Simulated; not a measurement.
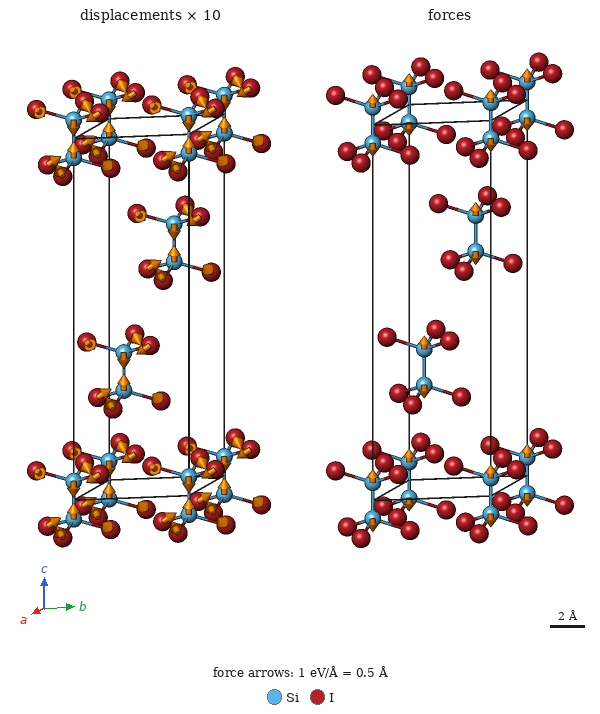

Left: a crystal of SiI3 (set up in R-3) in its unrelaxed database cell, with orange arrows for the displacements applied to it (without the part that the change of the cell carries along). Right: the displaced structure with the computed forces. Besides, the cell is strained by +3.9 % along c and +2.4 % across it (volume +9.0 %). A ball-and-stick model of the conventional cell (3 times the calculation's cell), seen slightly off an axis. Lengths and directions refer to the drawn axes.

Theory: DFT PBE, scalar-relativistic, plane waves, PAW. Set-up: plane-wave cutoff 420 eV; k-point mesh 6 × 6 × 6; occupations gaussian; smearing width 0.02 eV; no spin polarisation.

### How do the forces relate to the distortion?

Atoms are displaced by 0.10 Å relative to the cell. No relaxation follows. Some distances before and after: Si–Si 2.333 → 2.215 Å, I–Si 2.425 → 2.441 Å. The space group stays R-3 (No. 148). Energy change: −3.7 meV per atom. Pressure: 2.0 GPa before, 1.5 GPa after. The principal stresses (compression positive) are 2.1 GPa along c and 1.2 GPa across it. The largest forces, 1.7 eV/Å, act on 2 Si atoms of the calculation's cell. The forces point partly back along the displacements (cosine −0.64).

Of two timed runs behind this (PBE single point; inputs of 8 atoms), the shorter took 68 s of wall time and the longer 93 s, on one thread (processor not recorded). Launch command: `dft run input.yaml --threads 1 --pin off --max-ram 2560MiB --backend cpu --events-out ev --progress --plain --runs-dir out`. The program was a development build.
